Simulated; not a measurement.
## Geometry relaxation of Ta₈H (part 2 of 2)

Continued. System: Ta₈H (slab, 9 atoms in the cell). Method: DFT PBE+D3(BJ), scalar-relativistic, plane waves, PAW, no spin polarisation; cutoff 420 eV, 6×6×1 k-mesh, Gaussian smearing of 0.1 eV. The structure derives from an entry of the Crystallography Open Database. The input holds or restrains some coordinates. It belongs to a series of runs on one base structure; here: H over the place (1/6, 2/6) of the surface cell, its height relaxed.

Geometry of the input (Å; fractional positions):
```
4.6456  0.0000  0.0000
-2.3228  4.0232  0.0000
0.0000  0.0000  25.6380
Ta 0.6667  0.3333  0.3315
Ta 0.3333  0.6667  0.3685
Ta 0.0000  0.0000  0.4055
Ta 0.6667  0.3333  0.4425
Ta 0.3333  0.6667  0.4763
Ta 0.0000  0.0000  0.5199
Ta 0.6667  0.3333  0.5523
Ta 0.3333  0.6667  0.5789
H  0.5000  1.0000  0.6374
```

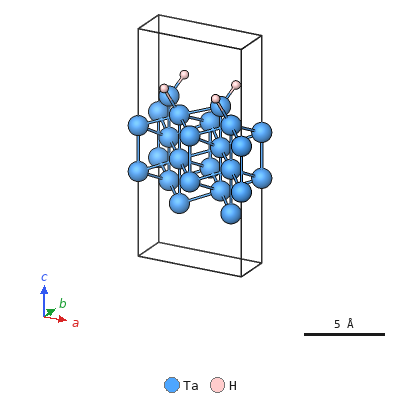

Fig. 1: The geometry at step 3 of the log (ball-and-stick view of the 2 × 1 repeat of the cell, with the vacuum cut short, seen slightly off an axis).

```
WARN: The input density's exchange-correlation potential varies sharply where the density is thin. Do not read a vacuum level from v_tot or v_xc, or from such a field of the output density. On a cell that repeats whose density bears no net charge and no dipole along the vacuum's axis use v_es (v_loc + v_h of the components); under efield.dipole_correction with no amplitude use v_es + v_field, which holds any external_charges[].barrier, or the levels of the report's work_function block, which leave it out; under a non-zero efield.amplitude the vacuum is tilted and has no level; on a cell that repeats and bears such a dipole with no correction it is tilted too, and efield.dipole_correction with no amplitude gives each side of its ramp a level where efield: is served; in a cell that repeats whose density bears a net charge (total_charge, or a fill off its count) it is curved and has none; of a slab under crystal.periodic whose density bears no net charge use v_es, which has a level on each side, short of where the two are joined; of another it falls or rises all the way out and has none; of a slab beside external_charges read slab_vacuum_level instead, which it has where they leave it neutral. The grid or the basis barely resolves most such structure, and the values can differ between equally converged runs; as a rule a tighter scf.convergence.dr2_threshold does not remove it. Where the density itself ripples (under the LDA too) a higher basis.ecutwfc lessens it. The files hold the spikes' plane waves up to the density's cutoff. Files: v_tot and the like, and their columns of v_z.tsv (output.write_potential); v_xc and the like, and their columns of v_comp_z.tsv (output.write_potential_components); where files of the output density stand in their place, no point of their own thin density is over the threshold below, and this is of outcome.potential() and, of a run that writes arrays (npy), the arrays of these names. Measured: with its Gaussian average of σ = 0.25 Å subtracted twice, the exchange-correlation potential is over 0.1 eV at 73 of the grid points where the equally averaged density (valence and model cores) is under 1e-3 e/Å³, and 0.139 eV at the most among them, at an averaged density of 1.2e-7 e/Å³. See output.write_potential in the manual, Limitations
SCF converged after 5 iterations
Free energy (F): -79470.986835 eV
Harris-Foulkes:  -79470.986835 eV  (|F-HF|=7.01e-8)
Internal energy: -79470.930243 eV  (E = F + TS)
E sigma→0 (E₀):  -79470.958539 eV
Entropy (-TS):   -0.056592 eV (-6.288 meV/atom)
Fermi energy:    3.021042 eV
Dipole field:    D = -0.040747 V/Å  (p = -0.107903 e·Å, saw-weighted, corrected)
Work function:   Φ+ = 4.4088 eV   Φ− = 3.3641 eV
Levels:          The Fermi level and band energies are counted from a zero that moves with the ramp; work functions are not
--- Per-component energies (eV) ---
  E_band       = -2468.076233
  E_kinetic    = 2934.729554
  E_local      = -117930.830690  (includes V_loc(G=0)·N_el)
  E_nonlocal   = 124.137316
  E_hartree    = 57472.703941
  E_xc         = -1750.036718
  E_vxc        = -1635.099590  (∫ρ·V_xc dr)
  E_paw        = -67173.618593  (= ΣΔE_a)
  E_vpaw       = -903.873932  (= ΣTr[D̂ρ^β])
  E_aug_tail   = 0.000016  (compensation charges beyond the density's cutoff)
  E_efield     = 0.002198  (sawtooth field / dipole correction)
  E_vefield    = -2.571407  (∫n·V_field dr)
  E_ewald      = 46855.591061
  E_disp       = -3.608329  (pairwise vdW)
  E_smearing   = -0.056592  (= −TS)
  E_closure    = 0.000000  (closes the sum)
  Σ components = -79470.986835   (vs F -79470.986835, Δ=0.00e0)
--- Forces (eV/Å), atoms counted from 1 ---
  atom   1  Ta     0.00000000    -0.03221892     1.81210699
  atom   2  Ta     0.00000000     0.00354811    -0.14184447
  atom   3  Ta     0.00000000     0.15327084    -1.20325733
  atom   4  Ta     0.00000000    -0.05650061    -0.76798925
  atom   5  Ta     0.00000000     0.05150297    -0.14704627
  atom   6  Ta     0.00000000    -0.34673578    -0.47363208
  atom   7  Ta     0.00000000    -0.98395683     1.11524952
  atom   8  Ta     0.00000000    -0.31012289    -0.19989161
  atom   9  H      0.00000000     1.52121240     0.00630009
  max |Σ_I F_I| component: 4.40e-6 eV/Å
--- Band table (eV; the first three rows and the last of 13) ---
  k-point 0: bands = ["-64.8366", "-64.4132", "-64.3301", "-64.2843", "-64.0023", "-63.9961", "-63.9046", "-63.8139", "-31.5415", "-31.3337", "-31.3261", "-31.3078", "-31.1484", "-31.1409", "-31.0413", "-31.0398", "-31.0067", "-31.0064", "-30.9968", "-30.8098", "-30.7361", "-30.7033", "-30.6985", "-30.6791", "-30.3803", "-30.3746", "-30.2792", "-30.2330", "-30.2307", "-30.1184", "-30.0768", "-30.0716", "-4.4252", "-2.9274", "-1.1732", "-0.5358", "-0.5291", "0.1921", "0.6726", "0.9049", "1.0775", "1.3069", "1.4407", "1.4470", "1.7035", "1.7255", "1.7798", "2.0997", "2.1464", "2.4164", "2.4285", "2.8158", "2.8263", "3.0544", "3.3280", "3.3930", "3.7507", "4.3602", "5.0853", "5.4085", "5.4167", "5.6592", "6.2701"]
  k-point 1: bands = ["-64.8362", "-64.4104", "-64.3282", "-64.2836", "-64.0039", "-63.9994", "-63.9006", "-63.8194", "-31.5502", "-31.3500", "-31.3464", "-31.3251", "-31.2422", "-31.1849", "-31.0507", "-31.0487", "-31.0167", "-30.9226", "-30.9189", "-30.7939", "-30.7325", "-30.6944", "-30.6623", "-30.5914", "-30.3936", "-30.3643", "-30.2946", "-30.2547", "-30.2309", "-30.1409", "-30.0979", "-30.0700", "-4.0253", "-2.6266", "-1.1654", "-0.4426", "-0.3079", "-0.0565", "0.3223", "0.7603", "0.8343", "0.9898", "1.3628", "1.4150", "1.7731", "1.8071", "1.9408", "2.0812", "2.1769", "2.6419", "2.6654", "2.9428", "2.9437", "3.2060", "3.4299", "3.6656", "3.9899", "4.3997", "5.0727", "5.2218", "5.2969", "5.3566", "6.1631"]
  k-point 2: bands = ["-64.8353", "-64.4047", "-64.3242", "-64.2818", "-64.0073", "-64.0061", "-63.8899", "-63.8331", "-31.5702", "-31.3998", "-31.3937", "-31.3367", "-31.3262", "-31.1474", "-31.0956", "-31.0722", "-30.9918", "-30.9220", "-30.8399", "-30.7380", "-30.6898", "-30.6563", "-30.5922", "-30.5024", "-30.4249", "-30.3883", "-30.3415", "-30.2777", "-30.2338", "-30.1795", "-30.0840", "-30.0670", "-2.9397", "-1.8610", "-1.2625", "-0.5990", "-0.3447", "-0.1157", "0.2696", "0.3155", "0.6311", "1.2568", "1.2824", "1.4071", "1.5483", "1.8617", "1.8758", "2.0553", "2.1058", "2.5793", "2.8054", "2.9718", "3.1966", "3.3641", "3.5829", "3.8237", "4.1569", "4.4936", "4.7747", "4.9789", "5.0763", "5.3673", "5.5338"]
  k-point 12: bands = ["-64.8348", "-64.4021", "-64.3222", "-64.2806", "-64.0101", "-64.0085", "-63.8819", "-63.8427", "-31.5820", "-31.4263", "-31.4006", "-31.3138", "-31.2983", "-31.1782", "-31.1068", "-31.0653", "-30.9976", "-30.9784", "-30.8452", "-30.7316", "-30.7034", "-30.6180", "-30.5520", "-30.4819", "-30.4222", "-30.3782", "-30.3360", "-30.2810", "-30.2487", "-30.1617", "-30.0908", "-30.0687", "-2.2483", "-1.4896", "-0.9523", "-0.8610", "-0.7314", "-0.1806", "0.2324", "0.4193", "0.8596", "0.9491", "1.4034", "1.6143", "1.7456", "1.9363", "2.0579", "2.1907", "2.3265", "2.4450", "2.6365", "2.8094", "2.9237", "3.2464", "3.5251", "3.6092", "3.8041", "4.1368", "4.4163", "4.7162", "5.0106", "5.1545", "5.7855"]
--- Relaxed structure (4 steps of the walk, 4 accepted, 0 SCFs on fresh bases) ---
  F+E_penalty+E_count = -79470.98683526 eV   max|allowed force component| = 6.300e-3 eV/Å
  atoms:
    - { symbol: Ta, position: [0.66666666665, 0.3333333333, 0.33153941899999995] }
    - { symbol: Ta, position: [0.33333333335, 0.6666666667, 0.36852683149999993] }
    - { symbol: Ta, position: [0.0, 0.0, 0.40551424379999995] }
    - { symbol: Ta, position: [0.66666666665, 0.3333333333, 0.44250165619999987] }
    - { symbol: Ta, position: [0.33333333335, 0.6666666667, 0.4762660037999999] }
    - { symbol: Ta, position: [0.0, 0.0, 0.5198566659999999] }
    - { symbol: Ta, position: [0.66666666665, 0.3333333333, 0.5522688406999999] }
    - { symbol: Ta, position: [0.33333333335, 0.6666666667, 0.5789370639999999] }
    - { symbol: H, position: [0.5, 1.0, 0.6256177273628147] }
```

Trajectory as extended XYZ (Å, eV, eV/Å), 4 frames, from step=1 to step=4
```
9
Lattice="4.6456 0.0000 0.0000 -2.3228 4.0232 0.0000 0.0000 0.0000 25.6380" Properties=species:S:1:pos:R:3:forces:R:3 step=1 energy=-79470.79801
Ta    2.3228    1.3411    8.5000    0.0000  -0.0427   1.8345
Ta    0.0000    2.6821    9.4483    0.0000   0.0048  -0.1423
Ta    0.0000    0.0000   10.3966    0.0000   0.1415  -1.2150
Ta    2.3228    1.3411   11.3448    0.0000  -0.0314  -0.7776
Ta    0.0000    2.6821   12.2105    0.0000   0.0316  -0.1545
Ta    0.0000    0.0000   13.3281    0.0000  -0.3386  -0.4288
Ta    2.3228    1.3411   14.1591    0.0000  -0.8594   1.0628
Ta    0.0000    2.6821   14.8428    0.0000   0.8028   0.9606
H     0.0000    4.0232   16.3428    0.0000   0.2918  -1.1415
9
Lattice="4.6456 0.0000 0.0000 -2.3228 4.0232 0.0000 0.0000 0.0000 25.6380" Properties=species:S:1:pos:R:3:forces:R:3 step=2 energy=-79470.96063
Ta    2.3228    1.3411    8.5000    0.0000  -0.0373   1.8208
Ta    0.0000    2.6821    9.4483    0.0000   0.0047  -0.1428
Ta    0.0000    0.0000   10.3966    0.0000   0.1496  -1.2095
Ta    2.3228    1.3411   11.3448    0.0000  -0.0486  -0.7721
Ta    0.0000    2.6821   12.2105    0.0000   0.0453  -0.1515
Ta    0.0000    0.0000   13.3281    0.0000  -0.3529  -0.4550
Ta    2.3228    1.3411   14.1591    0.0000  -0.9487   1.1157
Ta    0.0000    2.6821   14.8428    0.0000   0.2253   0.2736
H     0.0000    4.0232   16.1478    0.0000   0.9627  -0.4793
9
Lattice="4.6456 0.0000 0.0000 -2.3228 4.0232 0.0000 0.0000 0.0000 25.6380" Properties=species:S:1:pos:R:3:forces:R:3 step=3 energy=-79470.98640
Ta    2.3228    1.3411    8.5000    0.0000  -0.0318   1.8112
Ta    0.0000    2.6821    9.4483    0.0000   0.0036  -0.1416
Ta    0.0000    0.0000   10.3966    0.0000   0.1537  -1.2022
Ta    2.3228    1.3411   11.3448    0.0000  -0.0580  -0.7672
Ta    0.0000    2.6821   12.2105    0.0000   0.0531  -0.1455
Ta    0.0000    0.0000   13.3281    0.0000  -0.3453  -0.4756
Ta    2.3228    1.3411   14.1591    0.0000  -0.9884   1.1131
Ta    0.0000    2.6821   14.8428    0.0000  -0.3805  -0.2567
H     0.0000    4.0232   16.0274    0.0000   1.5936   0.0644
9
Lattice="4.6456 0.0000 0.0000 -2.3228 4.0232 0.0000 0.0000 0.0000 25.6380" Properties=species:S:1:pos:R:3:forces:R:3 step=4 energy=-79470.98684
Ta    2.3228    1.3411    8.5000    0.0000  -0.0322   1.8121
Ta    0.0000    2.6821    9.4483    0.0000   0.0035  -0.1418
Ta    0.0000    0.0000   10.3966    0.0000   0.1533  -1.2033
Ta    2.3228    1.3411   11.3448    0.0000  -0.0565  -0.7680
Ta    0.0000    2.6821   12.2105    0.0000   0.0515  -0.1470
Ta    0.0000    0.0000   13.3281    0.0000  -0.3467  -0.4736
Ta    2.3228    1.3411   14.1591    0.0000  -0.9840   1.1153
Ta    0.0000    2.6821   14.8428    0.0000  -0.3101  -0.1999
H     0.0000    4.0232   16.0396    0.0000   1.5212   0.0063
```

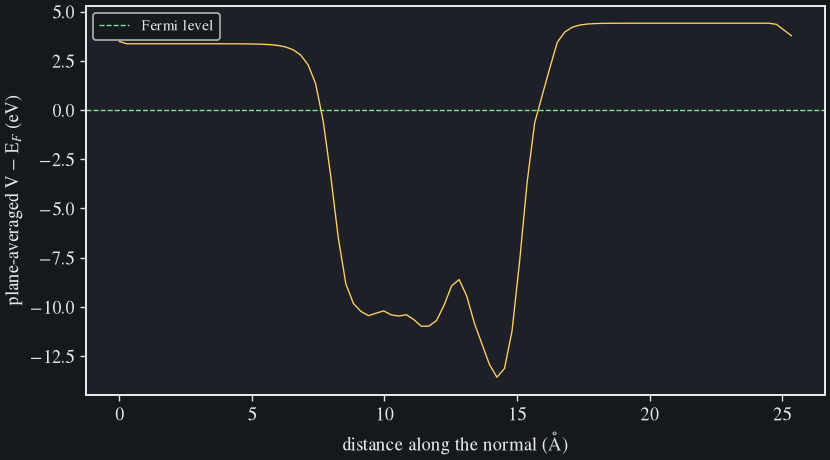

Fig. 2: Plane average of the electrostatic potential energy of an electron across the cell, from the Fermi level. The vacuum level lies 4.41 eV above the Fermi level on the upper side and 3.36 eV on the lower.

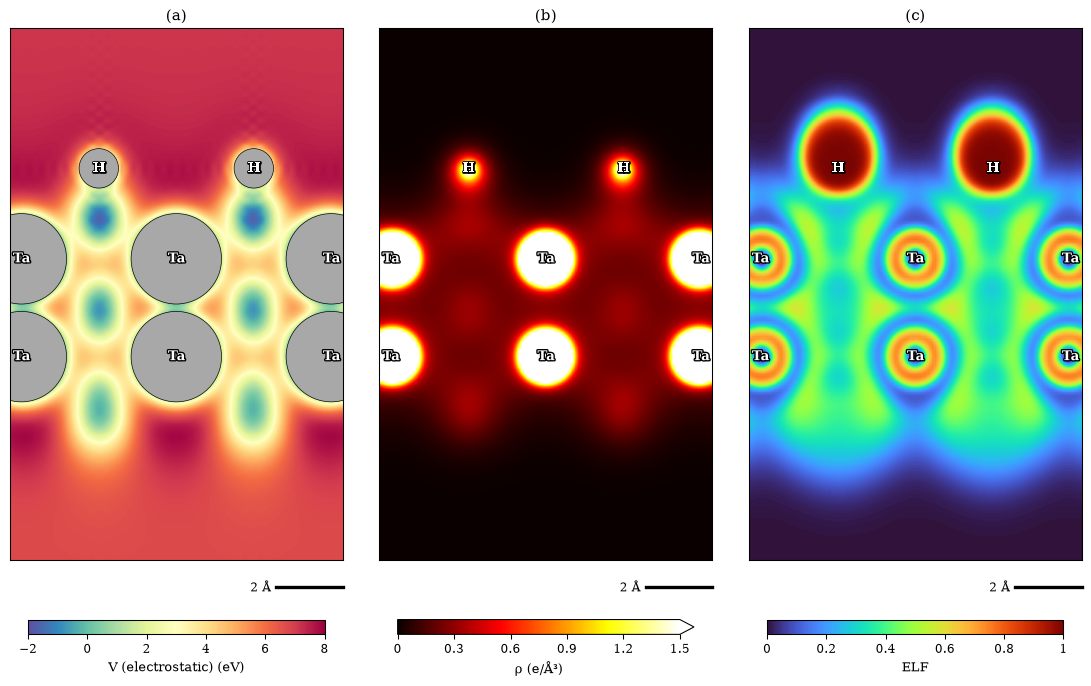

Fig. 3: (a) electrostatic potential energy of an electron; (b) valence electron density; (c) ELF on the (010) plane of the calculation cell, a cut from vacuum to vacuum. Grey discs, where drawn, cover atomic cores. Ta–Ta (2.93 Å): the density is about 0.28 e/Å³ at the midpoint; the ELF is about 0.30 at the midpoint; no shared electron pair. The density dies away to nearly zero in the vacuum. The strong features right at Ta lie inside the PAW spheres (semicore, d or f shells) and say nothing about bonding. In a PAW calculation such maps are meaningful between the atoms, not at the nuclei.

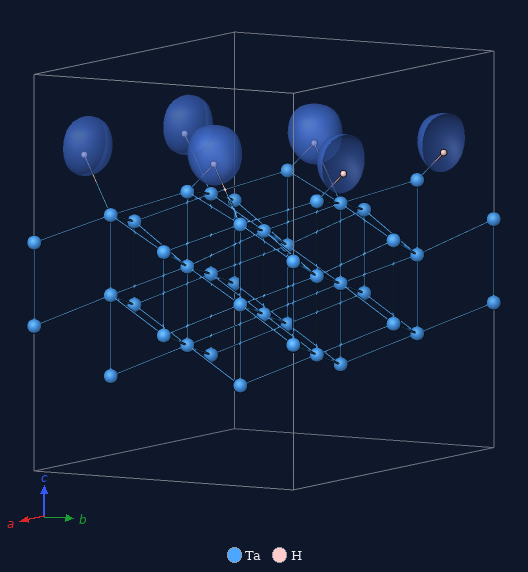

Fig. 4: Isosurface of the electron localisation function at 0.75 (blue), seen at an oblique angle. Core shells and regions of very low density are left out. Sticks mark near contacts. Values along some short contacts: Ta–H (1.80 Å): the ELF climbs to about 1 towards the hydrogen, as it does in any bond to H. Ta–Ta (2.63 Å): the ELF is about 0.35 at the midpoint; no shared electron pair.

Summary

| quantity | value |
| --- | --- |
| outcome | converged under the restraints of the input |
| electrons treated | 105 |
| free energy | −79470.9868 eV |
| work function, top face | 4.41 eV |
| work function, bottom face | 3.36 eV |
| Fermi energy | 3.021 eV |
| gap on the k-point mesh | none (metallic) |
| final volume | 479.18 Å³ |
| work function (upper face) | 4.41 eV |
| largest force (length of the vector) at the end, held atoms and coordinates included | 1.812 eV/Å |
| hardware | 2 threads of Intel Xeon @ 2.50GHz (Skylake/Cascade Lake), 96 GiB of memory available, shared host |
| wall time | 82 s (CPU time 2.6 min) |
| peak memory | 0.94 GiB |

The program warns: the exchange-correlation potential is rough where the density is thin. Spin–orbit coupling is left out, which matters for Ta.
